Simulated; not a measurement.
A series of calculations on ZnS and related structures

### Relaxation

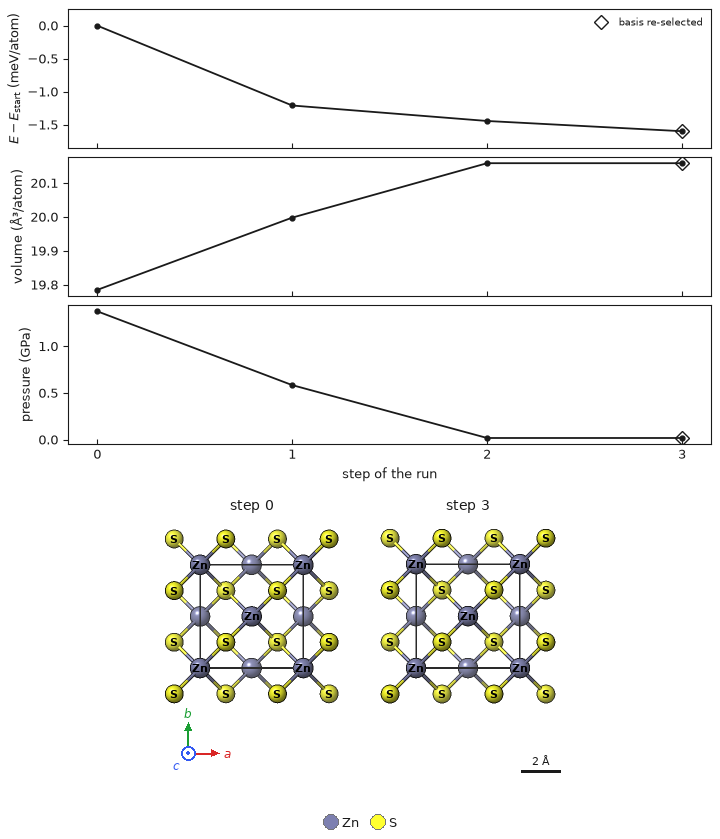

First and last geometry of a relaxation of a crystal of ZnS (set up in F-43m), with the history of the run. The picture is a ball-and-stick view of the conventional cell (4 times the calculation's cell), seen along the c axis. Lengths and directions refer to the drawn axes.

Computed with an electronic-structure code, DFT PBE, scalar-relativistic, plane waves, PAW.

The input:
```yaml
crystal:
  lattice:
    - [0.0, -2.70465, -2.70465]
    - [2.70465, 0.0, -2.70465]
    - [2.70465, -2.70465, 0.0]
  atoms:
    - { symbol: Zn, position: [0.0, 0.0, 0.0] }
    - { symbol: S, position: [0.75, 0.75, 0.75] }
basis:
  ecutwfc: 420
kpoints:
  mp_grid: { grid: [10, 10, 10] }
hamiltonian:
  xc: pbe
scf:
  occupations: { method: gaussian, width: 0.02 }
output:
  forces: true
  stress: true
  eigenvalues: true
relax:
  adjacent_minimum: "off"
  f_tol: 0.005
  max_steps: 80
  cell: { stress_tol: 0.05 }
```

Launched with:
```bash
dft run input.yaml --threads 1 --pin off --max-ram 2560MiB --backend cpu --events-out ev --progress --plain --runs-dir out
```

### Read the history and describe the run.

It converged. No atom moves by more than 0.005 Å relative to the cell. The drawn cell changes as follows: a = b = c 5.409 → 5.443 Å (+0.6 %); the volume changes by +1.9 %. Among the contacts that change: Zn1–S2 2.342 → 2.357 Å. The space group stays F-43m (No. 216). After 2 accepted moves (3 points after the start) the energy has fallen by 1.6 meV per atom. All forces vanish by symmetry, so only the cell relaxes. The pressure goes from 1.37 to 0.02 GPa. The SCF was repeated once at an unchanged geometry on a basis and grid sized afresh for the cell, which shifted the energy by 0.2 meV per atom at most.

```tsv
step	E − E(0), meV/atom	pressure, GPa	volume, Å³/atom	note
0	0.00	1.37	19.785	
1	-1.21	0.58	19.998	
2	-1.44	0.02	20.158	
3	-1.60	0.02	20.158	same geometry, new basis
```

### Relaxation

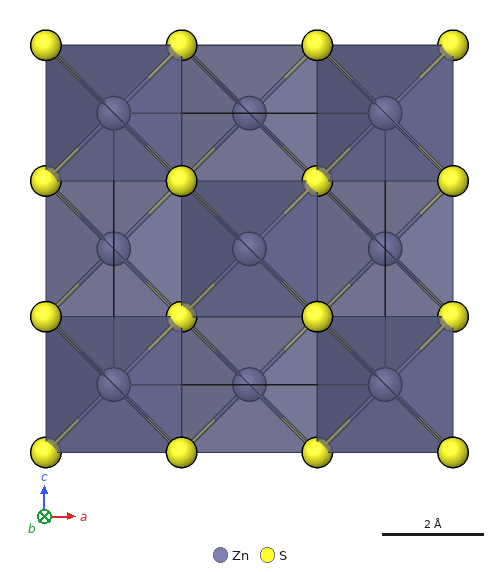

Starting structure of crystalline ZnS (set up in F-43m). The picture is a polyhedral view of the conventional cell (4 times the calculation's cell), seen along the b axis. Lengths and directions refer to the drawn axes.

Computed with DFT PBEsol, scalar-relativistic, plane waves, PAW.

The input:
```yaml
crystal:
  lattice:
    - [0.0, 2.70465, 2.70465]
    - [2.70465, 0.0, 2.70465]
    - [2.70465, 2.70465, 0.0]
  atoms:
    - { symbol: Zn, position: [0.0, 0.0, 0.0] }
    - { symbol: S, position: [0.75, 0.75, 0.75] }
basis:
  ecutwfc: 420
kpoints:
  mp_grid: { grid: [10, 10, 10] }
hamiltonian:
  xc: pbesol
scf:
  occupations: { method: gaussian, width: 0.02 }
output:
  forces: true
  stress: true
  eigenvalues: true
  write_density: true
  write_potential: true
  elf: true
  volumetric_format: npy
relax:
  adjacent_minimum: "off"
  f_tol: 0.005
  max_steps: 80
  cell: { stress_tol: 0.05 }
```

Command:
```bash
dft run input.yaml --threads 1 --pin off --max-ram 2560MiB --backend cpu --events-out ev --progress --plain --runs-dir out
```

Question: Where does the relaxation end?

Answer: The atoms keep their places relative to the cell (all moves are under 0.005 Å). The volume changes by −2.9 %, with a = b = c 5.409 → 5.357 Å (−1.0 %). Near-neighbour distances that change, for instance: Zn1–S2 2.342 → 2.319 Å. The space group stays F-43m (No. 216). After 3 accepted moves (4 points after the start) the energy has fallen by 4.0 meV per atom. All forces vanish by symmetry, so only the cell relaxes. Pressure: −2.18 GPa at the start and 0.00 GPa at the end. The SCF was repeated once at an unchanged geometry on a basis and grid sized afresh for the cell, which shifted the energy by 0.2 meV per atom at most.

Step by step:

| step | E − E(0), meV/atom | pressure, GPa | volume, Å³/atom | note |
| --- | --- | --- | --- | --- |
| 0 | 0.00 | -2.18 | 19.785 |  |
| 1 | -3.41 | -0.95 | 19.451 |  |
| 2 | -4.22 | 0.05 | 19.199 |  |
| 3 | -4.22 | 0.00 | 19.211 |  |
| 4 | -4.01 | 0.00 | 19.211 | same geometry, new basis |

After the run, drawn alike:

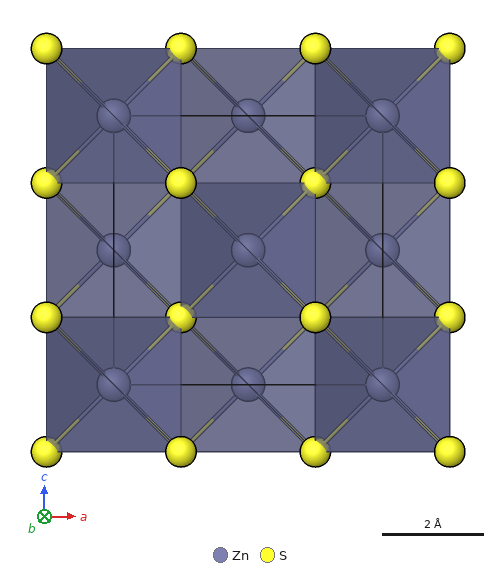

### A change

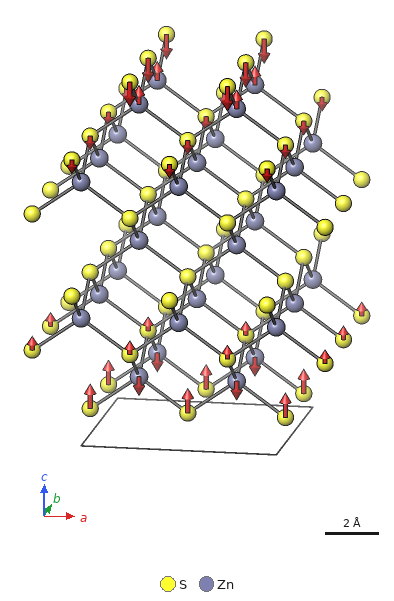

A (1 0 0) slab of ZnS as cut from the relaxed bulk. The red arrows show how the atoms are displaced, magnified 20 times. A ball-and-stick model of the 2 × 2 repeat of the cell, outlined in the plane, without the vacuum, seen slightly off an axis.

Computed with DFT PBEsol, scalar-relativistic, plane waves, PAW. Settings: plane-wave cutoff 420 eV; occupations gaussian; no spin polarisation. The k-mesh is chosen for each cell (10×10×10, 7×7×1). Smearing widths differ between the runs.

> What was done to the structure, and with what result?

The atoms of the slab are relaxed at the bulk's in-plane cell. The slab isn't stoichiometric; relaxing it gains 0.025 J/m². The top spacing, between the S and Zn planes, goes from 1.34 to 1.25 Å (−6.6 %), the bottom one (S to Zn) from 1.34 to 1.25 Å (−6.6 %). The cell stays as it was. The largest moves relative to the layer's centre, 0.050 Å, are those of S atoms. By element the largest moves are S 0.050 Å, Zn 0.039 Å. Among the bonded contacts that change: S–Zn 2.319 → 2.270 to 2.359 Å.

Wall times, where recorded: PBEsol single point (2 runs, 2 to 11 atoms), 1.9 to 21 s each; PBEsol relaxation (11 atoms), 85 s. They ran on one thread of AMD EPYC 9R45 (Zen 5) or Intel Xeon 6975P-C (Granite Rapids). The times give a sense of scale, and aren't a controlled comparison. The hosts were shared, so the times are rough. The program was a development build.
